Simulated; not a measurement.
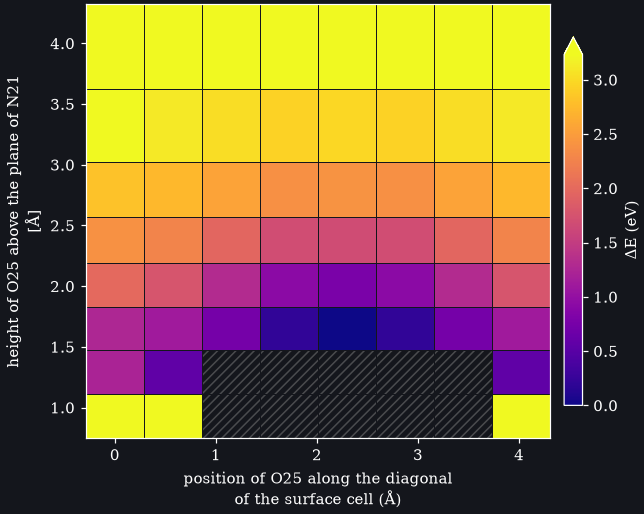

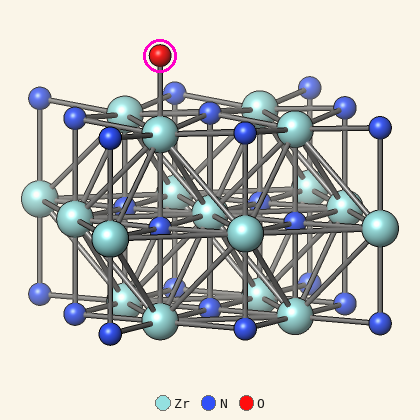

Energy landscape of O on a ZrN(100) slab cut from the Fm-3m phase, its upper half relaxed before the scan (24 atoms of substrate and one adsorbate in a 2 × 2 cell). O is moved along a line over the surface and along the normal, above a rigid substrate. The first coordinate is: position of O25 along the diagonal of the surface cell, from above N21; the second: height of O25 above the plane of N21. Grid: 8 × 8 points; 34 points were computed and 20 follow by symmetry. At 10 points there is no value (left out of the scan, as a rule where atoms come close). Points are written as (first, second). Energies are in eV, from the lowest grid point. Energies and slopes of some neighbouring points disagree (a jump in structure or state, or too coarse a mesh). The calculation used DFT PBE, scalar-relativistic, plane waves, PAW. Settings: cutoff 420 eV, k-mesh 4×4×1, gaussian smearing 0.1 eV, spin-polarised.

In the figure: one coloured cell a grid point, one colour for all values above the top of the scale, hatched blanks where no value was computed. The second picture is the structure at the lowest point; rings mark the moved atoms.

**Describe this landscape.**

The lowest grid point is at (2.30 Å, 1.65 Å) [nearest 1 Zr at 1.86 Å]. The highest grid point, (0.00 Å, 0.93 Å) [nearest 1 N at 0.93 Å], lies 10.80 eV above the lowest.

The values on the grid:

| second ↓, first → | 0.00 | 0.57 | 1.15 | 1.72 | 2.30 | 2.87 | 3.45 | 4.02 |
| --- | --- | --- | --- | --- | --- | --- | --- | --- |
| 3.97 | 3.44 | 3.39 | 3.37 | 3.34 | 3.37 | 3.34 | 3.37 | 3.39 |
| 3.27 | 3.24 | 3.11 | 3.02 | 2.94 | 2.97 | 2.94 | 3.02 | 3.11 |
| 2.77 | 2.81 | 2.73 | 2.55 | 2.38 | 2.40 | 2.38 | 2.55 | 2.73 |
| 2.37 | 2.39 | 2.27 | 1.97 | 1.69 | 1.67 | 1.69 | 1.97 | 2.27 |
| 2.01 | 1.99 | 1.78 | 1.30 | 0.92 | 0.77 | 0.92 | 1.30 | 1.78 |
| 1.65 | 1.25 | 1.11 | 0.74 | 0.21 | 0.00 | 0.21 | 0.74 | 1.11 |
| 1.29 | 1.22 | 0.56 | – | – | – | – | – | 0.56 |
| 0.93 | 10.80 | 3.68 | – | – | – | – | – | 3.68 |

The input of one point:

```yaml
crystal:
  lattice:
    - [6.4981370719, 0.0, 0.0]
    - [0.0, 6.4981370719, 0.0]
    - [0.0, 0.0, 21.6130046621]
  atoms:
    - { symbol: Zr, position: [0.25, 0.25, 0.1850737583] }
    - { symbol: Zr, position: [0.25, 0.75, 0.1850737583] }
    - { symbol: Zr, position: [0.75, 0.25, 0.1850737583] }
    - { symbol: Zr, position: [0.75, 0.75, 0.1850737583] }
    - { symbol: "N", position: [0.0, 0.0, 0.1850737583] }
    - { symbol: "N", position: [0.0, 0.5, 0.1850737583] }
    - { symbol: "N", position: [0.5, 0.0, 0.1850737583] }
    - { symbol: "N", position: [0.5, 0.5, 0.1850737583] }
    - { symbol: Zr, position: [0.0, 0.0, 0.2888187276] }
    - { symbol: Zr, position: [0.0, 0.5, 0.2888187276] }
    - { symbol: Zr, position: [0.5, 0.0, 0.2888187276] }
    - { symbol: Zr, position: [0.5, 0.5, 0.2888187276] }
    - { symbol: "N", position: [0.25, 0.25, 0.2870146298] }
    - { symbol: "N", position: [0.25, 0.75, 0.2870146298] }
    - { symbol: "N", position: [0.75, 0.25, 0.2870146298] }
    - { symbol: "N", position: [0.75, 0.75, 0.2870146298] }
    - { symbol: Zr, position: [0.25, 0.25, 0.3889901872] }
    - { symbol: Zr, position: [0.25, 0.75, 0.3889901872] }
    - { symbol: Zr, position: [0.75, 0.25, 0.3889901872] }
    - { symbol: Zr, position: [0.75, 0.75, 0.3889901872] }
    - { symbol: "N", position: [0.0, 0.0, 0.3985102857] }
    - { symbol: "N", position: [0.0, 0.5, 0.3985102857] }
    - { symbol: "N", position: [0.5, 0.0, 0.3985102857] }
    - { symbol: "N", position: [0.5, 0.5, 0.3985102857] }
    - { symbol: O, position: [0.25, 0.25, 0.474853211], spin: 2.0 }
basis:
  ecutwfc: 420
kpoints:
  mp_grid: { grid: [4, 4, 1] }
hamiltonian:
  xc: pbe
  pseudopotentials: { kind: paw, paw: { folder: soft_1 } }
scf:
  occupations: { method: gaussian, width: 0.1 }
output:
  forces: true
  eigenvalues: true
  populations: true
magnetization:
  spin_polarized: true
efield:
  axis: 3
  dipole_correction: true
  ramp_width: 0.04
```

Each point was launched as `dft run input.yaml --threads 8 --pin off --max-ram 22528MiB --backend cpu --events-out ev --progress --plain --runs-dir out`. Time for the 34 points that were run: 54 min on 8 threads of Arm Neoverse N1, on a shared host.
